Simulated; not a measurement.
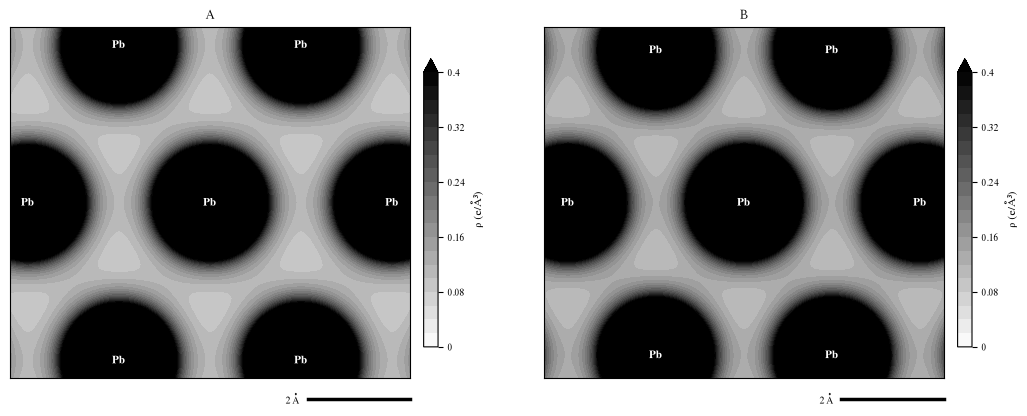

Pb. The valence electron density of two cells that differ in size, on the (010) plane of each (indices in the axes of the calculation cell), at one length scale and on one colour scale: A has 31.5 Å³ an atom and B 28.5.

Level of theory: Kohn-Sham DFT of a periodic cell, LC-wPBE, built-in PAW.

In a PAW calculation such maps are meaningful between the atoms, not at the nuclei.

The larger cell:

```cif
data_structure
_symmetry_space_group_name_H-M 'P 1'
_symmetry_Int_Tables_number 1
_cell_length_a 3.5463
_cell_length_b 3.5463
_cell_length_c 3.5463
_cell_angle_alpha 60.000
_cell_angle_beta 60.000
_cell_angle_gamma 60.000
_cell_volume 31.54
loop_
_atom_site_label
_atom_site_type_symbol
_atom_site_fract_x
_atom_site_fract_y
_atom_site_fract_z
_atom_site_occupancy
Pb1 Pb 0.00000 0.00000 0.00000 1
```

The smaller cell: a = 3.429 Å, b = 3.429 Å, c = 3.429 Å, α = 60.00°, β = 60.00°, γ = 60.00°.

What changes from the larger cell to the smaller?

From the larger cell to the smaller, the shortest Pb–Pb contact goes from 3.55 to 3.43 Å, and the density at its midpoint from 0.12 to 0.14 e/Å³; the pressure goes from −4.3 to 0.9 GPa.

Of two timed runs behind this (LC-wPBE single point), the shorter took 10 s of wall time and the longer 11 s, on 2 threads of Arm Neoverse V1. Launch command: `dft run input.yaml --threads 2 --pin off --max-ram 5632MiB --backend cpu --events-out ev --progress --plain --runs-dir out`. The hosts were shared with other jobs. The program was a development build.
